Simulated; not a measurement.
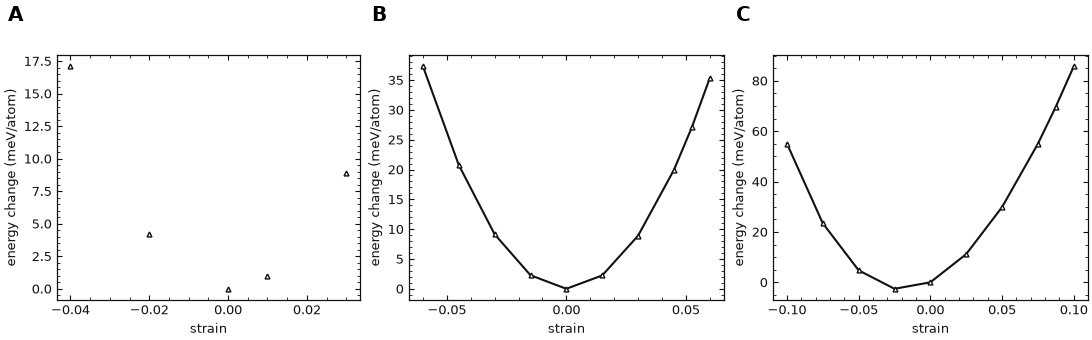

Each panel shows the energy change against strain for one of these solids: CaF₂, P4/mmm (No. 123), 14.2 Å³/atom, strain pattern [1, 0, 0, 0, 0, 0]; MgO₂, R-3m (No. 166), 10.4 Å³/atom, strain pattern [1, -1, 0, 0, 0, 0]; TiAl₃, I4/mmm (No. 139), 15.7 Å³/atom, strain pattern [0, 1, 0, 0, 0, 0].

Method: homogeneous strain of a crystal along one Voigt pattern with engineering shear, fractional coordinates fixed, by plane-wave density functional theory with PAW datasets, free energies less that of the undisturbed cell, pressure positive in compression; scalar-relativistic. Level: r2SCAN, no spin polarisation.

### Match the panels to the solids.

A is TiAl₃ (energy change from 0.00 meV/atom to 17.10 meV/atom); B is MgO₂ (energy change from 0.00 meV/atom to 37.31 meV/atom); C is CaF₂ (energy change from −2.57 meV/atom to 85.74 meV/atom).

For CaF₂, limits of the calculation: reference crystal is not relaxed.

For MgO₂, limits of the calculation: reference crystal is not relaxed.

Timing: 25 of the runs behind this (r2SCAN single point; inputs of 3 to 4 atoms) took 4.4 s to 2.1 min of wall time each (median 40 s), on one thread of various AMD EPYC, Arm Neoverse and Intel Xeon processors. The hosts were shared, and the program was a development build.
